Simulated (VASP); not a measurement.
## Single-point calculation of Mo (part 2 of 2)

Mo (P1, 48 atoms in the cell); Kohn-Sham DFT of a periodic cell, r2SCAN, VASP PAW PBE potentials, recommended, no spin polarisation (VASP 6.6.1); cutoff 450 eV, 1×1×1 k-mesh, Gaussian smearing of 0.05 eV. The structure derives from a Materials Project entry. It belongs to a series of runs on one base structure; here: ranks NCORE KPAR = ranks=16 NCORE=1 KPAR=1; supercell [4, 4, 3], atoms moved at random by about 0.05 A. The settings are looser than a standard set-up, so the numbers are not reference values.

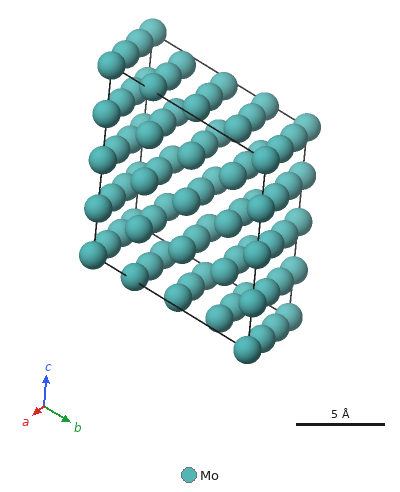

Fig. 1: The input geometry (spheres-only view of the cell of the calculation, set on other vectors, seen slightly off an axis).

**Parts of OUTCAR, continued**
```
    222       8.0660      2.00000
    223       8.0805      2.00000
    224       8.0932      2.00000
    225       8.1095      2.00000
    226       8.1261      2.00000
    227       8.1316      2.00000
    228       8.1452      2.00000
    229       8.1556      2.00000
    230       8.1630      2.00000
    231       8.1718      2.00000
    232       8.1860      2.00000
    233       8.1962      2.00000
    234       8.2144      2.00000
    235       8.2930      2.00000
    236       8.3087      2.00000
    237       8.3200      2.00000
    238       8.3265      2.00000
    239       8.3350      2.00000
    240       8.3581      2.00000
    241       8.4723      2.00000
    242       8.4787      2.00000
    243       8.5009      2.00000
    244       8.5066      2.00000
    245       8.7305      2.00000
    246       8.7482      2.00000
    247       8.7557      2.00000
    248       8.8304      2.00000
    249       8.8350      2.00000
    250       8.8646      2.00000
    251       8.8867      2.00000
    252       8.9046      2.00000
    253       8.9092      2.00000
    254       9.0508      2.00000
    255       9.0744      2.00000
    256       9.0807      2.00000
    257       9.1302      2.00000
    258       9.2014      2.00000
    259       9.2157      2.00000
    260       9.2262      2.00000
    261       9.2380      2.00000
    262       9.2510      2.00000
    263       9.2615      2.00000
    264       9.2640      2.00000
    265       9.2768      2.00000
    266       9.2911      2.00000
    267       9.2950      2.00000
    268       9.3127      2.00000
    269       9.3274      2.00000
    270       9.3438      2.00000
    271       9.3512      2.00000
    272       9.3595      2.00000
    273       9.3824      2.00000
    274       9.4480      2.00000
    275       9.4645      2.00000
    276       9.4673      2.00000
    277       9.4727      2.00000
    278       9.4806      2.00000
    279       9.5103      2.00000
    280       9.5145      2.00000
    281       9.5619      2.00000
    282       9.6396      2.00000
    283       9.6743      2.00000
    284       9.6873      2.00000
    285       9.7071      2.00000
    286       9.7316      2.00000
    287       9.7443      2.00000
    288      10.0564      2.00000
    289      10.0838      2.00000
    290      10.3747      2.00000
    291      10.3938      2.00000
    292      10.4085      2.00000
    293      10.4233      2.00000
    294      10.4343      2.00000
    295      10.4500      2.00000
    296      10.4655      2.00000
    297      10.4689      2.00000
    298      10.4914      2.00000
    299      10.5007      2.00000
    300      10.5257      2.00000
    301      10.5456      2.00000
    302      10.5876      2.00000
    303      10.5908      2.00000
    304      10.5973      2.00000
    305      10.6011      2.00000
    306      10.6136      2.00000
    307      10.6309      2.00000
    308      10.6392      2.00000
    309      10.6539      2.00000
    310      10.6740      2.00000
    311      10.7113      2.00000
    312      10.7366      2.00000
    313      10.8127      2.00000
    314      10.8378      2.00000
    315      10.8900      2.00000
    316      10.9233      2.00000
    317      11.0345      2.00000
    318      11.0649      2.00000
    319      11.2064      2.00000
    320      11.2203      2.00000
    321      11.2237      2.00000
    322      11.2336      2.00000
    323      11.4162      2.00000
    324      11.4628      2.00000
    325      11.5812      2.00000
    326      11.6306      2.00000
    327      11.6464      2.00000
    328      11.6811      2.00000
    329      11.6998      2.00000
    330      11.7344      2.00000
    331      11.8315      2.00000
    332      11.8424      2.00000
    333      12.0383      2.00000
    334      12.0576      2.00000
    335      12.2911      1.53058
    336      12.2954      1.45228
    337      12.3352      0.60085
    338      12.3454      0.41630
    339      13.1832      0.00000
    340      13.2219      0.00000
    341      13.2463      0.00000
    342      13.2541      0.00000
    343      13.2648      0.00000
    344      13.2999      0.00000
    345      13.3159      0.00000
    346      13.3226      0.00000
    347      13.3643      0.00000
    348      13.3949      0.00000
 [bands above 348 left out]

------------------------ aborting loop because EDIFF is reached ----------------------------------------

  FORCE on cell =-STRESS in cart. coord.  units (eV):
  Direction    XX          YY          ZZ          XY          YZ          ZX
  --------------------------------------------------------------------------------------
  -------------------------------------------------------------------------------------
  Total       -6.6821128     -4.1001990    -13.8856111    -26.1161173      6.4151292      6.1619244
  in kB      -14.0350757     -8.6120371    -29.1652669    -54.8541598     13.4743048     12.9424746
  external PRESSURE =     -17.2707932 kB  Pullay stress =       0.0000000 kB

 VOLUME and BASIS-vectors are now :
 -----------------------------------------------------------------------------
  energy-cutoff  :      450.00
  volume of cell :      762.80
      direct lattice vectors                 reciprocal lattice vectors
    -6.335235888  6.335235888  6.335235888     0.000000000  0.078923659  0.078923659
     6.335235888 -6.335235888  6.335235888     0.078923659  0.000000000  0.078923659
     4.751426916  4.751426916 -4.751426916     0.105231546  0.105231546  0.000000000

 POSITION                                       TOTAL-FORCE (eV/Angst)
 -----------------------------------------------------------------------------------
      0.01037      0.02465      0.00992         0.048656     -0.417833     -0.058607
      7.87994     -4.72426      4.76482         0.644428     -0.812544     -0.352665
      9.48675     -3.15019      3.17856         0.546197     -0.505237     -0.298763
      1.59263     -1.58296      1.60021        -0.345779      0.258319     -0.409975
     -3.18971      6.33035      6.32078         0.131710      0.052330      0.238035
     -1.56585      7.92024      4.74265        -0.595270     -0.029250      0.099672
      1.56036      7.91133      4.75167         0.469626     -0.009267      0.057526
      4.74316     -1.54498      1.61401         0.200215     -0.654319     -0.698808
     -0.08134      6.27857      6.33000         0.901495      0.496235     -0.019948
      9.49019      0.00641      0.00652        -0.094023     -0.064657     -0.229977
      0.06353      3.13426      9.49152        -1.150881      0.648646      0.056919
      7.98033     -1.56441      1.60370        -0.908826     -0.390056     -0.396754
      9.48743     -0.04944      3.17264         0.263733      0.786869     -0.017414
      6.33851     -3.20444      6.31473        -0.415905      0.679443      0.369709
      7.91689     -1.61215      4.74848        -0.134744      0.527193     -0.037110
      0.00286      0.00107      3.15243         0.075159      0.051129      0.085693
      1.60162      1.61055      1.59343        -0.099430     -0.430940     -0.606561
      3.14307      3.18957     -0.01504         0.582330     -0.463657      0.140911
      6.36161      3.13547      0.02744        -0.388761      0.513912     -0.174622
      3.16702     -0.03746      3.15820         0.009009      0.508407      0.260111
      4.75306      1.59199      1.55434        -0.179143     -0.052117      0.178657
      7.88583      1.58979      1.56980         0.574886     -0.214309     -0.109283
      4.75850     -1.56103      4.70196         0.118132     -0.388729      0.468860
      6.34287      0.03674      3.15869         0.129901     -0.657638      0.015970
      7.89472      1.60638      4.75903         0.566169     -0.654580     -0.245690
      4.77831     -1.59417      7.87459        -0.407298      0.166578      0.241397
     -0.00330      6.32186      0.02326        -0.026000      0.054203     -0.449885
      3.17343      6.28631     -0.03585        -0.011691      0.566065      0.434232
      0.02651      3.18801      3.14842        -0.436025     -0.225883      0.154223
      1.58378      4.76479      1.59786         0.073417     -0.277130     -0.511587
      0.02628      0.00770      6.33239        -0.432234     -0.058194     -0.416724
      1.57605      1.61548      4.68390         0.304658     -0.398833      0.822607
      3.16346      3.16860      3.12486         0.160206      0.166916      0.525708
      6.34522      3.14808      3.19349        -0.164106      0.409196     -0.308178
      3.16385      0.02007      6.37180         0.188111     -0.377540     -0.526358
      4.76291      1.55754      4.70600        -0.351733      0.419215      0.557707
     -4.69883      4.74809      4.73077        -0.428300      0.168487      0.197659
     -3.16329      6.32949      3.19318         0.169425      0.060370     -0.265501
      4.75244      1.58423      7.89761         0.192523      0.153325      0.230024
      1.59789      7.88804      1.60378        -0.055454      0.680619     -0.383387
     -1.53809      4.70569      4.67744        -0.720988      0.507283      0.632443
      0.01851      6.41167      3.13759        -0.335872     -0.987768      0.261008
      3.13010      6.35291      3.14240         0.750425     -0.250328      0.398076
     -0.01517      3.15717      6.35120         0.493672      0.032968     -0.304499
      1.57165      4.75976      4.74613         0.296870     -0.088971      0.257207
      4.72609      4.74183      4.72291         0.353229     -0.103520      0.283000
      1.58401      1.55009      7.88626        -0.036526      0.463202      0.230543
      3.21133      3.16602      6.33362        -0.525193      0.142388     -0.375601
 -----------------------------------------------------------------------------------
    total drift:                                0.001263      0.000012     -0.002169

  FREE ENERGIE OF THE ION-ELECTRON SYSTEM (eV)
  ---------------------------------------------------
  free  energy   TOTEN  =     -1248.9009190774 eV

  energy  without entropy=    -1248.8107843558  energy(sigma->0) =    -1248.85585172
```

**CONTCAR**
```
Mo
   1.00000000000000
    -6.3352358875999997    6.3352358875999997    6.3352358875999997
     6.3352358875999997   -6.3352358875999997    6.3352358875999997
     4.7514269156999998    4.7514269156999998   -4.7514269156999998
  Mo
    48
Direct
     0.0027279999999976    0.0016010000000009    0.0036849999999973
     0.0032009999999971    0.9979709999999997    0.3320769999999982
     0.0022390000000030    0.9995919999999998    0.6668060000000011
     0.0013620000000003    0.2519909999999967    0.0010180000000020
     0.9984729999999971    0.2471150000000009    0.3304940000000016
     0.9994020000000035    0.2507250000000028    0.6686830000000015
     0.9994099999999975    0.4981679999999997    0.9967200000000034
     0.0054480000000012    0.5017309999999995    0.3365489999999980
     0.9951140000000009    0.4931669999999997    0.6521439999999998
     0.0010199999999969    0.7495150000000024    0.9993419999999986
     0.9964730000000017    0.7541200000000003    0.3365089999999995
     0.0031010000000009    0.7564070000000029    0.6751569999999987
     0.2464939999999984    0.9991789999999980    0.9931740000000033
     0.2454759999999965    0.9986400000000017    0.3298029999999983
     0.2475299999999976    0.9995970000000014    0.6634570000000011
     0.2488859999999988    0.2490269999999981    0.0004139999999992
     0.2528700000000015    0.2521649999999980    0.3380209999999977
     0.2505450000000025    0.2468750000000028    0.6663929999999993
     0.2496280000000013    0.5042469999999994    0.9993920000000003
     0.2462999999999980    0.4992090000000005    0.3293279999999967
     0.2483199999999997    0.4978029999999976    0.6676989999999989
     0.2493669999999995    0.7462730000000022    0.9971340000000026
     0.2478940000000023    0.7466539999999995    0.3364750000000001
     0.2521950000000004    0.7498980000000017    0.6713359999999966
     0.5023809999999997    0.9986800000000002    0.9998149999999981
     0.4956740000000011    0.9986129999999989    0.3350719999999967
     0.5007799999999989    0.0015750000000025    0.6649120000000011
     0.4933089999999964    0.2476290000000034    0.9954630000000009
     0.5000939999999972    0.2505769999999998    0.3382689999999968
     0.5021640000000005    0.2511069999999975    0.6680700000000002
     0.5003829999999994    0.5018499999999975    0.0035760000000025
     0.4971699999999970    0.4940580000000026    0.3358490000000032
     0.4967029999999966    0.4962969999999984    0.6663330000000016
     0.5005000000000024    0.7528300000000030    0.9989950000000007
     0.5044699999999978    0.7525890000000004    0.3350489999999979
     0.4943409999999986    0.7473209999999995    0.6651110000000031
     0.7481059999999999    0.0025210000000015    0.0051839999999999
     0.7515640000000019    0.0023589999999984    0.3331840000000028
     0.7483410000000035    0.9983879999999985    0.6668170000000018
     0.7491290000000035    0.2526879999999991    0.9982189999999989
     0.7405509999999964    0.2477689999999981    0.3333310000000012
     0.7536630000000031    0.2490910000000000    0.6766580000000033
     0.7494039999999984    0.4950479999999970    0.9979110000000020
     0.7504350000000031    0.5000619999999998    0.3306370000000030
     0.7502399999999980    0.4986219999999975    0.6662639999999982
     0.7469919999999988    0.7457500000000010    0.9963240000000013
     0.7447510000000008    0.7474279999999993    0.3298059999999978
     0.7497460000000018    0.7533219999999972    0.6710980000000006

  0.00000000E+00  0.00000000E+00  0.00000000E+00
  0.00000000E+00  0.00000000E+00  0.00000000E+00
  0.00000000E+00  0.00000000E+00  0.00000000E+00
  0.00000000E+00  0.00000000E+00  0.00000000E+00
  0.00000000E+00  0.00000000E+00  0.00000000E+00
  0.00000000E+00  0.00000000E+00  0.00000000E+00
  0.00000000E+00  0.00000000E+00  0.00000000E+00
  0.00000000E+00  0.00000000E+00  0.00000000E+00
  0.00000000E+00  0.00000000E+00  0.00000000E+00
  0.00000000E+00  0.00000000E+00  0.00000000E+00
  0.00000000E+00  0.00000000E+00  0.00000000E+00
  0.00000000E+00  0.00000000E+00  0.00000000E+00
  0.00000000E+00  0.00000000E+00  0.00000000E+00
  0.00000000E+00  0.00000000E+00  0.00000000E+00
  0.00000000E+00  0.00000000E+00  0.00000000E+00
  0.00000000E+00  0.00000000E+00  0.00000000E+00
  0.00000000E+00  0.00000000E+00  0.00000000E+00
  0.00000000E+00  0.00000000E+00  0.00000000E+00
  0.00000000E+00  0.00000000E+00  0.00000000E+00
  0.00000000E+00  0.00000000E+00  0.00000000E+00
  0.00000000E+00  0.00000000E+00  0.00000000E+00
  0.00000000E+00  0.00000000E+00  0.00000000E+00
  0.00000000E+00  0.00000000E+00  0.00000000E+00
  0.00000000E+00  0.00000000E+00  0.00000000E+00
  0.00000000E+00  0.00000000E+00  0.00000000E+00
  0.00000000E+00  0.00000000E+00  0.00000000E+00
  0.00000000E+00  0.00000000E+00  0.00000000E+00
  0.00000000E+00  0.00000000E+00  0.00000000E+00
  0.00000000E+00  0.00000000E+00  0.00000000E+00
  0.00000000E+00  0.00000000E+00  0.00000000E+00
  0.00000000E+00  0.00000000E+00  0.00000000E+00
  0.00000000E+00  0.00000000E+00  0.00000000E+00
  0.00000000E+00  0.00000000E+00  0.00000000E+00
  0.00000000E+00  0.00000000E+00  0.00000000E+00
  0.00000000E+00  0.00000000E+00  0.00000000E+00
  0.00000000E+00  0.00000000E+00  0.00000000E+00
  0.00000000E+00  0.00000000E+00  0.00000000E+00
  0.00000000E+00  0.00000000E+00  0.00000000E+00
  0.00000000E+00  0.00000000E+00  0.00000000E+00
  0.00000000E+00  0.00000000E+00  0.00000000E+00
  0.00000000E+00  0.00000000E+00  0.00000000E+00
  0.00000000E+00  0.00000000E+00  0.00000000E+00
  0.00000000E+00  0.00000000E+00  0.00000000E+00
  0.00000000E+00  0.00000000E+00  0.00000000E+00
  0.00000000E+00  0.00000000E+00  0.00000000E+00
  0.00000000E+00  0.00000000E+00  0.00000000E+00
  0.00000000E+00  0.00000000E+00  0.00000000E+00
  0.00000000E+00  0.00000000E+00  0.00000000E+00
```

**Key numbers**

- outcome: converged
- space group (tolerance 0.01 Å): P1 (1)
- electrons treated: 672
- free energy: −1248.9009 eV
- Fermi energy: 12.317 eV
- gap on the k-point mesh: 0.04 eV
- pressure: −1.73 GPa
- largest force (length of the vector): 1.322 eV/Å
- hardware: 16 threads of Intel Xeon (Granite Rapids), 362 GiB of memory available, host not shared

Settings noted for this run: ranks NCORE KPAR = ranks=16 NCORE=1 KPAR=1; supercell [4, 4, 3], atoms moved at random by about 0.05 A. The settings depart from the standard set-up of this series, which can bear on the numbers. Points of doubt noted for this run: coarse k mesh.
